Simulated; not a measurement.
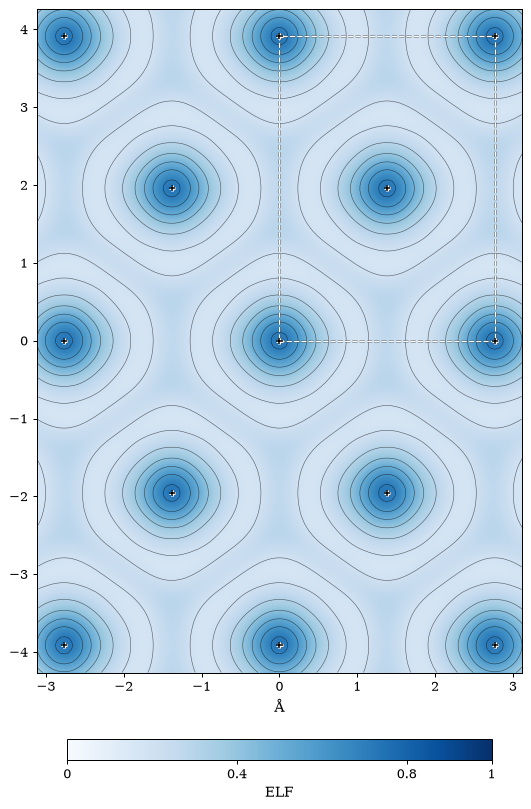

The ELF on a plane through atoms (crosses mark nuclei in the plane).

Theory: Kohn-Sham DFT of a periodic cell, PBE, built-in PAW.

Candidates:
A. TaN, a = 4.48 Å, b = 4.48 Å, c = 4.48 Å, α = 90.00°, β = 90.00°, γ = 90.00°. Space group Fm-3m; a cell that goes back to a database of computed crystals (as listed there, or changed since), not necessarily the ambient phase; computed pressure about −13 GPa in this cell.
B. Ni, a = 2.77 Å, b = 2.77 Å, c = 2.77 Å, α = 90.00°, β = 90.00°, γ = 90.00°. Space group Im-3m; a cell that goes back to a database of computed crystals (as listed there, or changed since), not necessarily the ambient phase; computed pressure about 7 GPa in this cell; spin-polarised.

**Which system is this?**

Candidate B: Ni on the (110) plane of the conventional cell, which holds Ni. Ni–Ni (2.40 Å): the ELF is about 0.25 at the midpoint; no localised pair shows between them.

Timing: of two timed runs behind this (PBE single point), the shorter needed 1.1 s of wall time and the longer 1.5 s, on 2 threads of Arm Neoverse V1. The hosts were shared with other jobs. The program was a development build.
